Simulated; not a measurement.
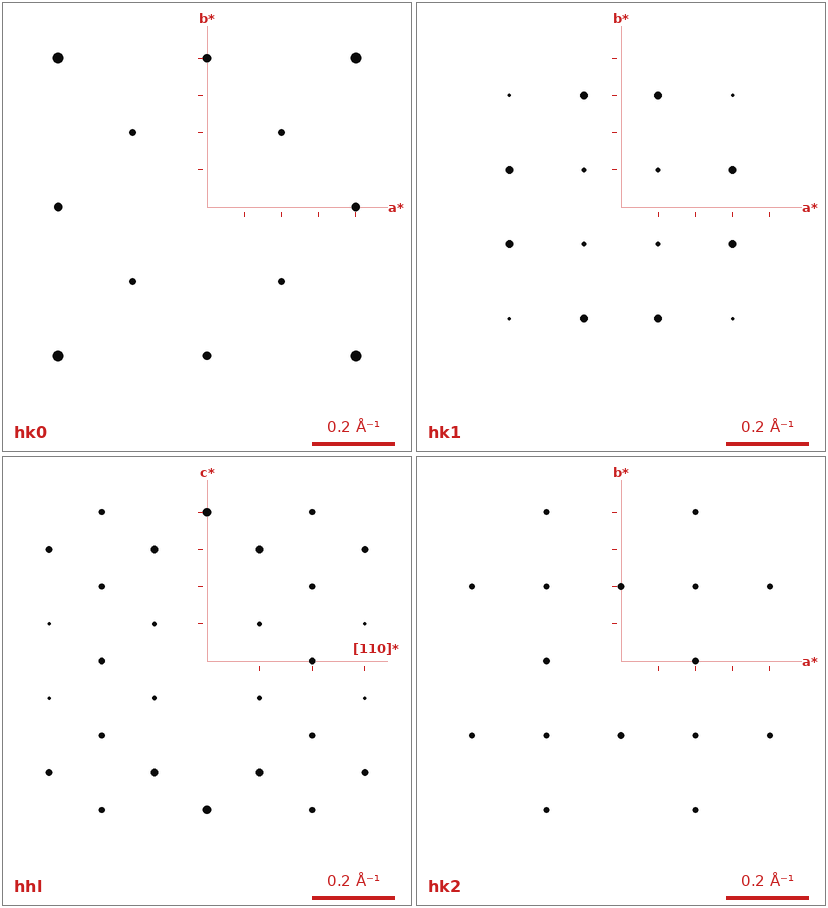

Four undistorted layers of reciprocal space, calculated for a single crystal (X-rays, kinematic |F|², B = 0.5 Å²). Tick marks count the reciprocal lattice steps of the conventional cell along each axis.

The compound is CdIn2S4. Structure: the end point of a relaxation with the program, DFT, PAW plane waves, pbe.

What cell do the layers give?

a* = 0.091, b* = 0.091, c* = 0.091 Å⁻¹; the cell is cubic with a = 11.02 Å.

Which reflection conditions do the layers show?

Reflections are present only under these conditions. hkl: h + k = 2n, h + l = 2n; hk0: h = 2n, h + k = 4n; hhl: h + l = 2n; h00: h = 4n. The lattice is face-centred (F). A few very weak reflections are below the display threshold.

Which space groups fit?

The intensities have Laue symmetry m-3m (the hk0 layer shows 4mm, hk1 shows 4mm). With these conditions only Fd-3m (No. 227) fits.

Timing: the run behind this (14 atoms in its input) needed 89 s on 2 threads of Arm Neoverse V2. The host was shared, so the time is rough. The program was a development build.
